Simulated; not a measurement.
## TiO₂: molecular dynamics (part 5 of 5)

The same run, continued: TiO₂ (I4₁/amd, 12 atoms in the cell); DFT PBE, scalar-relativistic, plane waves, PAW, PAW set soft_1, no spin polarisation; cutoff 420 eV, 3×3×1 k-mesh, Fermi–Dirac smearing of 0.17 eV. The structure derives from an entry of the Crystallography Open Database. It belongs to a series of runs on one base structure; here: dynamics from the start.

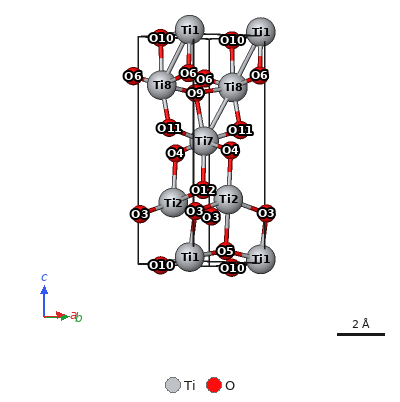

*The geometry at step 450 of the log (ball-and-stick view of the cell of the calculation, seen at an oblique angle; atoms are numbered from 1 in the order of the input).*

## Trajectory as extended XYZ, continued
```
12
Lattice="3.8664 0.0000 0.0000 0.0000 3.8664 0.0000 0.0000 0.0000 9.7716" Properties=species:S:1:pos:R:3:forces:R:3 step=402 time_fs=402.0 energy=-14553.65342 temperature=1881.6
Ti    0.0322    0.0518    0.1485   -0.4309  -0.9931   1.2372
Ti    0.2024    1.7384    2.7588    0.1291   0.1754  -3.7534
O     0.4314   -0.2621    2.1804   -1.1517   0.5666   0.2940
O     0.0169    1.6485    4.5777    1.8844  -0.0357   1.9264
O    -0.1584    1.6987    0.6729   -0.0279   1.7615   0.2713
O    -0.1665   -0.1591    7.8932    0.8783  -0.3177   0.2636
Ti    2.1166    1.5810    5.0564   -0.7600   0.2651   0.5279
Ti    1.6918   -0.1180    7.5118    0.2934   0.2589   0.7830
O     1.7714    1.7595    7.1204   -0.0540  -0.3286  -1.1513
O     1.8200    0.2480    9.5233    0.1043  -1.4952  -1.4278
O     2.1493   -0.2422    5.5034   -0.6063   0.5426  -0.2539
O     2.0877    1.7742    3.0230   -0.2588  -0.3996   1.2830
12
Lattice="3.8664 0.0000 0.0000 0.0000 3.8664 0.0000 0.0000 0.0000 9.7716" Properties=species:S:1:pos:R:3:forces:R:3 step=410 time_fs=410.0 energy=-14553.53488 temperature=1692.8
Ti    0.0000    0.1149    0.1463   -0.9029  -1.2271   1.9782
Ti    0.1223    1.7392    2.7034    0.5691   0.0666  -2.1975
O     0.3965   -0.2544    2.0677   -1.0027   0.5201   0.7483
O     0.0607    1.6828    4.5446    0.2053  -0.2407   2.5363
O    -0.3407    1.6972    0.8098    0.2086   1.5424  -1.5423
O    -0.2011   -0.1109    7.8931    1.2170  -0.2082   0.3001
Ti    2.1473    1.6498    5.1201   -0.6253   0.1855  -0.9559
Ti    1.6960   -0.1464    7.5503    0.2419   0.0933  -0.3269
O     1.8168    1.8274    7.0661   -0.3573  -1.3736   0.4974
O     1.8036    0.1705    9.5507   -0.0476  -0.8880  -1.6345
O     2.0680   -0.3014    5.5307   -0.1910   1.7410  -0.2400
O     1.9950    1.7552    3.0790    0.6849  -0.2113   0.8367
12
Lattice="3.8664 0.0000 0.0000 0.0000 3.8664 0.0000 0.0000 0.0000 9.7716" Properties=species:S:1:pos:R:3:forces:R:3 step=418 time_fs=418.0 energy=-14553.31851 temperature=1846.4
Ti   -0.0598    0.1521    0.1923   -1.1920  -0.7562   0.7195
Ti    0.0710    1.7544    2.6225    0.7002   0.0063   1.1135
O     0.3499   -0.1740    1.9903   -0.4632   0.1005   1.1984
O     0.1657    1.7528    4.5444   -1.8576  -0.3106   1.7397
O    -0.5547    1.7565    0.8430    0.6428   1.0589  -2.1904
O    -0.2205   -0.0913    7.9519    1.3489  -0.2258   0.0952
Ti    2.1768    1.7151    5.1783   -0.2465   0.1755  -1.5922
Ti    1.6944   -0.1535    7.6171    0.1458  -0.0669  -1.6177
O     1.8550    1.8369    7.0926   -0.5248  -1.3130   1.0925
O     1.7793    0.1066    9.5015   -0.4677  -0.4480  -0.1380
O     2.0330   -0.3005    5.5219    0.1087   1.8252   0.2271
O     1.9387    1.7490    3.1606    1.8054  -0.0459  -0.6478
12
Lattice="3.8664 0.0000 0.0000 0.0000 3.8664 0.0000 0.0000 0.0000 9.7716" Properties=species:S:1:pos:R:3:forces:R:3 step=426 time_fs=426.0 energy=-14553.00022 temperature=1867.2
Ti   -0.1325    0.1700    0.2277   -1.8038  -0.1425  -2.7438
Ti    0.0374    1.7665    2.5659   -0.1717   0.6880   2.2851
O     0.2503   -0.0325    1.9604    0.4040  -0.6293   2.7969
O     0.2256    1.7996    4.6098   -2.5539  -0.2046   0.3384
O    -0.7162    1.8917    0.7194    1.9167   0.1634   0.0073
O    -0.2680   -0.0440    8.0079    1.6990  -0.5190  -0.0351
Ti    2.1714    1.8018    5.2043   -0.0518   0.1330  -0.1189
Ti    1.7049   -0.1892    7.6566    0.0599  -0.1693  -2.5241
O     1.8935    1.7526    7.2005   -0.7243   0.4193  -0.1064
O     1.7316    0.0549    9.4590   -0.9494  -0.1189   2.1025
O     2.0377   -0.2138    5.5503    0.1612   0.3782   0.3609
O     1.9489    1.7954    3.2595    2.0142   0.0016  -2.3627
12
Lattice="3.8664 0.0000 0.0000 0.0000 3.8664 0.0000 0.0000 0.0000 9.7716" Properties=species:S:1:pos:R:3:forces:R:3 step=434 time_fs=434.0 energy=-14552.90912 temperature=1614.9
Ti   -0.2389    0.1707    0.2415   -1.3425  -0.1053  -3.5161
Ti    0.0051    1.7924    2.5699   -0.7033   1.3500   2.3012
O     0.1348    0.0575    2.0313    0.5447  -0.7474   2.0872
O     0.2049    1.8502    4.6949   -1.6856  -0.0122  -0.3997
O    -0.7764    2.0423    0.5682    2.4722  -1.0936   1.6912
O    -0.2691   -0.0362    8.0390    1.3230  -0.5547   0.2196
Ti    2.1493    1.8643    5.2174    0.0234  -0.0512   0.8396
Ti    1.7630   -0.2063    7.6690   -0.0780  -0.1585  -1.6409
O     1.9128    1.6954    7.2851   -0.7860   1.8453  -0.7896
O     1.6704    0.0366    9.5022   -0.9804   0.2322   1.9506
O     2.0666   -0.1087    5.6301   -0.0060  -0.8326  -0.1899
O     1.9999    1.8078    3.2995    1.2185   0.1279  -2.5532
12
Lattice="3.8664 0.0000 0.0000 0.0000 3.8664 0.0000 0.0000 0.0000 9.7716" Properties=species:S:1:pos:R:3:forces:R:3 step=442 time_fs=442.0 energy=-14553.07988 temperature=1848.7
Ti   -0.3453    0.1503    0.2239   -0.3847   0.0228  -2.1282
Ti   -0.0259    1.8479    2.6270   -0.4872   0.7006   0.6108
O     0.0637    0.0840    2.0803    0.4338   0.1273   1.7925
O     0.1138    1.9194    4.7573    0.0880  -0.0391  -0.6344
O    -0.6884    2.1512    0.4789    1.5192  -1.9507   2.1102
O    -0.2325   -0.0394    8.0511   -0.0682  -0.6082  -0.1538
Ti    2.0972    1.9213    5.2314    0.0144  -0.2299   0.9418
Ti    1.8229   -0.1816    7.6583   -0.4708  -0.2743   0.5212
O     1.8583    1.6431    7.3394   -0.5709   3.0746  -1.4104
O     1.5530    0.0404    9.5650    0.6691   0.4357   0.8400
O     2.1277   -0.0557    5.7293   -0.3228  -1.4919  -1.5876
O     2.0726    1.8383    3.2475   -0.4200   0.2332  -0.9020
12
Lattice="3.8664 0.0000 0.0000 0.0000 3.8664 0.0000 0.0000 0.0000 9.7716" Properties=species:S:1:pos:R:3:forces:R:3 step=450 time_fs=450.0 energy=-14553.04013 temperature=1663.1
Ti   -0.4358    0.1319    0.1886    0.1427   0.2436   0.9164
Ti   -0.0434    1.9324    2.6958    0.3524   0.0968  -1.3837
O     0.0216    0.0878    2.1454    0.3518   0.7692   1.3584
O     0.0464    2.0014    4.8034    1.0775  -0.0982  -0.3578
O    -0.5799    2.2072    0.5107    0.7036  -2.3830   1.6209
O    -0.2098   -0.0980    8.0799   -0.7742  -0.1417  -1.1903
Ti    2.0422    1.9957    5.2620    0.1062  -0.4580   0.3162
Ti    1.8739   -0.1769    7.6241   -0.9043  -0.0688   2.1915
O     1.7761    1.7396    7.3367   -0.2540   2.0965  -1.5483
O     1.4892    0.0627    9.6668    1.9364   0.6352  -0.8049
O     2.1903   -0.0112    5.7830   -0.5767  -1.0126  -2.1011
O     2.1222    1.8732    3.1614   -2.1615   0.3210   0.9828
12
Lattice="3.8664 0.0000 0.0000 0.0000 3.8664 0.0000 0.0000 0.0000 9.7716" Properties=species:S:1:pos:R:3:forces:R:3 step=458 time_fs=458.0 energy=-14553.03629 temperature=1786.0
Ti   -0.4967    0.1029    0.1654    0.5641  -0.0041   3.0987
Ti   -0.0723    2.0322    2.7253    0.7446   0.1631  -1.5869
O     0.0037    0.0918    2.2545    0.0880   0.5264   0.3126
O     0.0133    2.0786    4.8346    0.9623  -0.2835  -0.1913
O    -0.4547    2.1972    0.5808    0.0722  -1.8526   0.6963
O    -0.2288   -0.1758    8.0523   -0.0537   0.5062  -0.5816
Ti    2.0062    2.0368    5.3080    0.0209  -0.3458  -1.2438
Ti    1.9199   -0.1814    7.6154   -2.1417   1.2514   1.3525
O     1.6657    1.9375    7.2344    0.1070  -1.1316  -0.5032
O     1.4528    0.0714    9.7222    2.5274   0.7342  -1.5810
O     2.1837    0.0187    5.7819   -0.5742   0.1484  -1.5418
O     2.0931    1.9135    3.0784   -2.3170   0.2880   1.7694
12
Lattice="3.8664 0.0000 0.0000 0.0000 3.8664 0.0000 0.0000 0.0000 9.7716" Properties=species:S:1:pos:R:3:forces:R:3 step=466 time_fs=466.0 energy=-14552.63253 temperature=1750.3
Ti   -0.5486    0.0769    0.1957    1.6114  -0.1658   3.1581
Ti   -0.0489    2.1230    2.7218   -0.0172  -0.0813   0.0116
O     0.0331    0.0708    2.3623   -0.6761  -0.1668  -0.8837
O    -0.0106    2.1475    4.8876    0.2608  -0.4650  -0.5799
O    -0.3210    2.0676    0.6010   -0.4216  -0.5214   0.3890
O    -0.2531   -0.2356    8.0135    1.4903   0.8846   1.2155
Ti    1.9668    2.0439    5.3489    0.1224  -0.1488  -3.8892
Ti    1.9329   -0.1905    7.6678   -3.1045   4.0136  -0.6679
O     1.6234    2.1157    7.1400   -0.5798  -5.1444   1.4146
O     1.5089    0.0729    9.7223    1.7421   0.3155  -1.3909
O     2.1230    0.0637    5.7438   -0.4589   0.9372  -0.0924
O     1.9228    1.8911    3.0497    0.0311   0.5426   1.3150
12
Lattice="3.8664 0.0000 0.0000 0.0000 3.8664 0.0000 0.0000 0.0000 9.7716" Properties=species:S:1:pos:R:3:forces:R:3 step=474 time_fs=474.0 energy=-14552.39785 temperature=1764.7
Ti   -0.5950    0.0128    0.2534    4.7704   0.0845   2.9546
Ti    0.0078    2.2282    2.7321    0.0892  -1.4653   0.7413
O     0.0414    0.1038    2.3605   -1.2523  -0.3896  -1.2861
O    -0.0250    2.2135    4.9040   -0.2309  -0.4504  -1.0692
O    -0.2494    1.9298    0.5716   -0.6841   0.8869   0.3938
O    -0.2234   -0.2348    7.9644    0.1919   0.8357   1.8683
Ti    1.9411    2.0329    5.3567   -0.0892  -0.0859  -3.6385
Ti    1.9186   -0.1643    7.7293   -2.3628   1.8261  -3.1700
O     1.5443    2.0745    7.1121    0.2693  -2.0316   2.6501
O     1.6131    0.0996    9.7071   -1.5202  -0.1668  -1.3464
O     2.0785    0.1364    5.6915   -0.3761  -0.0338   0.8685
O     1.7627    1.8483    3.0102    1.1948   0.9903   1.0336
12
Lattice="3.8664 0.0000 0.0000 0.0000 3.8664 0.0000 0.0000 0.0000 9.7716" Properties=species:S:1:pos:R:3:forces:R:3 step=482 time_fs=482.0 energy=-14552.26320 temperature=1799.6
Ti   -0.6057   -0.0452    0.3078    5.6807   0.0643   1.3660
Ti    0.0467    2.3150    2.7140   -1.0807  -2.6698   1.1933
O    -0.0165    0.1428    2.2620   -0.9371  -0.1578  -0.4844
O    -0.0473    2.2784    4.9171   -0.2530  -0.4218  -1.4304
O    -0.2081    1.8311    0.5299   -0.7221   2.1605   0.7504
O    -0.2361   -0.2146    8.0243   -0.9636   0.5417   1.1793
Ti    1.9111    1.9955    5.3373   -0.4938   0.1626  -1.3916
Ti    1.8606   -0.1379    7.7522   -1.3548   0.6640  -3.1846
O     1.4236    1.9530    7.2062    1.4458   0.4523   0.8276
O     1.6678    0.1229    9.6402   -3.2318  -0.2621  -0.5813
O     2.0702    0.2250    5.6276   -0.4132  -1.3385   0.9555
O     1.6971    1.8944    3.0342    2.3235   0.8045   0.8002
12
Lattice="3.8664 0.0000 0.0000 0.0000 3.8664 0.0000 0.0000 0.0000 9.7716" Properties=species:S:1:pos:R:3:forces:R:3 step=490 time_fs=490.0 energy=-14552.15577 temperature=1609.7
Ti   -0.5557   -0.0937    0.3367    1.5707   0.0791  -1.9351
Ti    0.0678    2.3450    2.6851   -1.5106  -2.3798   1.2089
O    -0.1033    0.1951    2.1417   -0.1069  -0.9853   1.7861
O    -0.1032    2.2947    4.8579    0.2870  -0.4618  -1.3904
O    -0.2153    1.7982    0.5126   -0.5631   3.2672   0.9832
O    -0.2859   -0.2529    8.1153   -1.1439   0.3372  -0.1895
Ti    1.8847    1.9467    5.3018   -0.6715   0.6819  -0.3153
Ti    1.8139   -0.1328    7.7429   -1.1395   0.4370  -1.1786
O     1.3226    1.8174    7.3380    1.9036   1.2857  -1.1563
O     1.5964    0.1288    9.5729   -0.0315  -0.6906   0.9994
O     2.1090    0.2578    5.5806   -0.6265  -1.9993   0.6760
O     1.7121    2.0043    3.0590    2.0321   0.4287   0.5117
```

The run was set up as follows.

## Input
```yaml
accuracy: low
crystal:
  lattice:
    - [3.866372, 0.0, 0.0]
    - [0.0, 3.866372, 0.0]
    - [0.0, 0.0, 9.771635]
  atoms:
    - { symbol: Ti, position: [0.0, 0.0, 0.0] }
    - { symbol: Ti, position: [0.0, 0.5, 0.25] }
    - { symbol: O, position: [0.0, 0.0, 0.2076] }
    - { symbol: O, position: [0.0, 0.5, 0.4576] }
    - { symbol: O, position: [0.0, 0.5, 0.0424] }
    - { symbol: O, position: [0.0, 0.0, 0.7924] }
    - { symbol: Ti, position: [0.5, 0.5, 0.5] }
    - { symbol: Ti, position: [0.5, 0.0, 0.75] }
    - { symbol: O, position: [0.5, 0.5, 0.7076] }
    - { symbol: O, position: [0.5, 0.0, 0.9576] }
    - { symbol: O, position: [0.5, 0.0, 0.5424] }
    - { symbol: O, position: [0.5, 0.5, 0.2924] }
basis:
  ecutwfc: 420.0
kpoints:
  mp_grid: { grid: [3, 3, 1] }
hamiltonian:
  xc: pbe
  pseudopotentials: { kind: paw, paw: { folder: soft_1 } }
scf:
  occupations: { method: fermi_dirac, width: 0.17 }
  lower_state_search: "off"
md:
  timestep: 1
  n_steps: 490
  ensemble: nvt_langevin
  temperature: 300.0
  initial_velocities: maxwell_boltzmann
  seed: 78190
  friction: 0.02
  temperature_schedule: [{ n_steps: 490, end_temperature: 2000.0 }]
```

Launched with:
```bash
dft run input.yaml --threads 1 --pin off --max-ram 3072MiB --backend cpu --events-out ev --progress --plain --runs-dir out
```

## Summary

| quantity | value |
| --- | --- |
| outcome | finished |
| mean temperature over the second half | 1472 K |
| trajectory | 490 steps, 490 fs |
| ensemble | nvt_langevin |
| temperature in the input | 300.0 K |
| time step | 1 fs |
| space group of the start (tolerance 0.01 Å) | I4₁/amd (141) |
| electrons treated | 96 |
| potential energy (free energy of the electrons) (last step) | −14552.1558 eV |
| Fermi energy (last step) | 7.791 eV |
| largest force (length of the vector) (last step) | 3.458 eV/Å |
| hardware | 1 thread of Arm Neoverse V1, 24 GiB of memory available, shared host |
| wall time | 40 min |
| peak memory | 0.36 GiB |

## Notes

The input asks for low accuracy. The k-point mesh may be coarse for a cell of this size, so the results may not be converged. So short a trajectory is not equilibrated. The logged temperature at the start can lie below the typed one, since it is counted over all degrees of freedom. The thermostat's set value was ramped during the run, so the run isn't at equilibrium.
